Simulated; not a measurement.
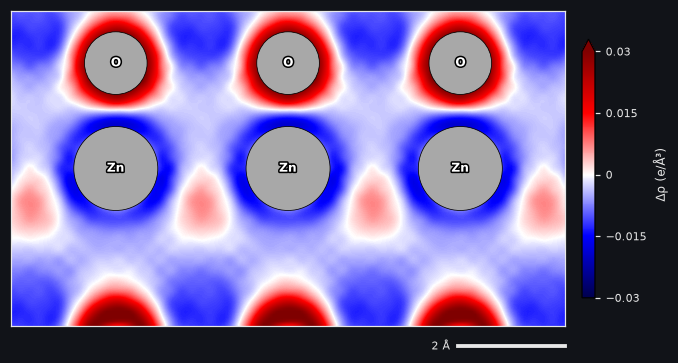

ZnO. Difference of the valence pseudo-densities of two functionals at the same geometry, on the (100) plane of the calculation cell: one of PBEsol and r2SCAN less the other.

Both computed with an electronic-structure code (plane waves, PAW), on the same k-point mesh. Grey discs cover the atomic cores.

**Which was subtracted from which, and what does the map show?**

It is r2SCAN less PBEsol. Against PBEsol, r2SCAN gives less density around Zn (−0.013 e/Å³ on average at 1.0 Å from the nucleus), more density around O (+0.018 e/Å³ on average at 0.7 Å from the nucleus) and a change of −0.012 e/Å³ at the midpoint of Zn–O.

Cost: of two timed runs behind this, the shorter took 2.4 s of wall time and the longer 4.4 s, on 2 threads of Intel Xeon 6975P-C (Granite Rapids). Shared hosts; development build.
